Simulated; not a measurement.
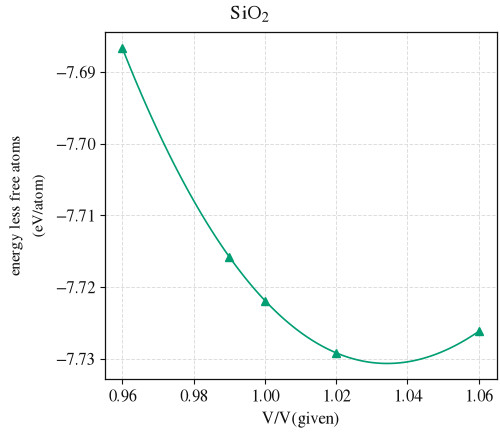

The figure shows the energy less free atoms against V/V(given) for SiO₂, space group P4_2/mnm (No. 136).

Cell as given: a = 4.180 Å, b = 4.180 Å, c = 2.668 Å, α = 90.00°, β = 90.00°, γ = 90.00°; 6 atoms.

Method: periodic Kohn-Sham DFT of a crystal at fixed atoms, scaled to the stated factor times the given cell, energy less spherical unpolarised free atoms. Level: PBE.

method all-electron LAPW; relativity scalar; k mesh 6×6×9; occupations Fermi–Dirac; smearing width 0.03 eV; basis error target 1 (meV/atom); nucleus Gaussian.

V(given) is 7.77 Å³/atom.

### What equilibrium volume and bulk modulus follow from the curve?

A third-order Birch–Murnaghan fit gives V0 = 8.04 Å³/atom, B0 = 301 GPa and B′ = 3.9.

Caveats: the atomic fractions, and in a volume scan the shape, are frozen while scaling, which makes layered, chain and framework solids too stiff.

Cost: 5 timed runs behind this (inputs of 6 atoms) took 23 to 30 s of wall time each (median 23 s), on 2 threads of Intel Xeon Platinum 8488C (Sapphire Rapids). The hosts were shared, so the times are rough. The program was a development build.
